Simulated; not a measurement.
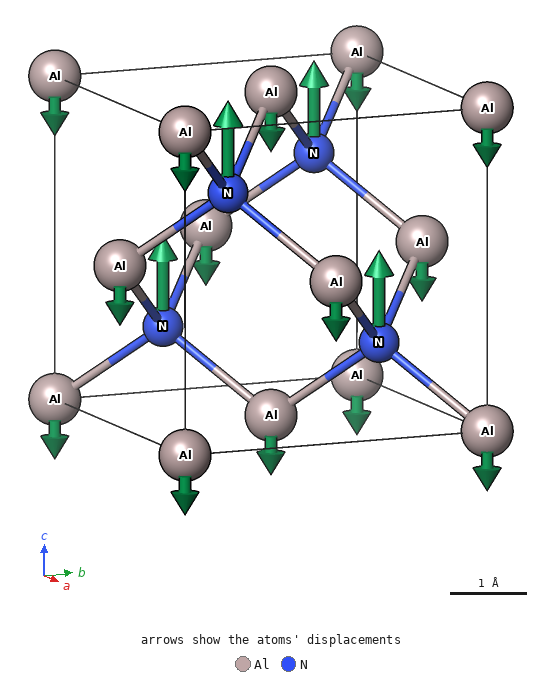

The lowest optical mode of solid AlN, space group F-43m (No. 216), at the zone centre. The green arrows are the displacements of the atoms (eigenvector over the root of the mass), of arbitrary overall length and sign. The picture is a ball-and-stick view of the conventional cell (4 times the calculation's cell), seen slightly off an axis. Lengths and directions refer to the drawn axes.

The calculation used DFT r2SCAN, scalar-relativistic, plane waves, PAW. (plane-wave cutoff 500 eV; k-point mesh 10 × 10 × 10; occupations gaussian; smearing width 0.05 eV; no spin polarisation)

Frequencies are those without the non-analytic (LO–TO) term.

### Is the structure stable against all modes at this point?

Yes: this softest mode has a real frequency, and so have all others here. That speaks for this wave vector alone: the rest of the zone isn't judged here. This is the T₂ mode (triply degenerate; one member of the set is drawn) at 663 cm⁻¹, the only optical level, infrared- and Raman-active by symmetry. The N sublattice moves against the Al sublattice, along c; the kinetic energy is shared as N 66 %, Al 34 %.

Timing: a run of the r2SCAN phonon calculation behind this took 8.9 s on 2 threads of virtual AMD Turin (Zen 5), with a peak memory of 0.58 GiB. The command was `dft run input.yaml --threads 2 --pin off --max-ram 5120MiB --backend cpu --events-out ev --progress --plain --runs-dir out`. The host was shared, so the time is rough. The program was a development build.
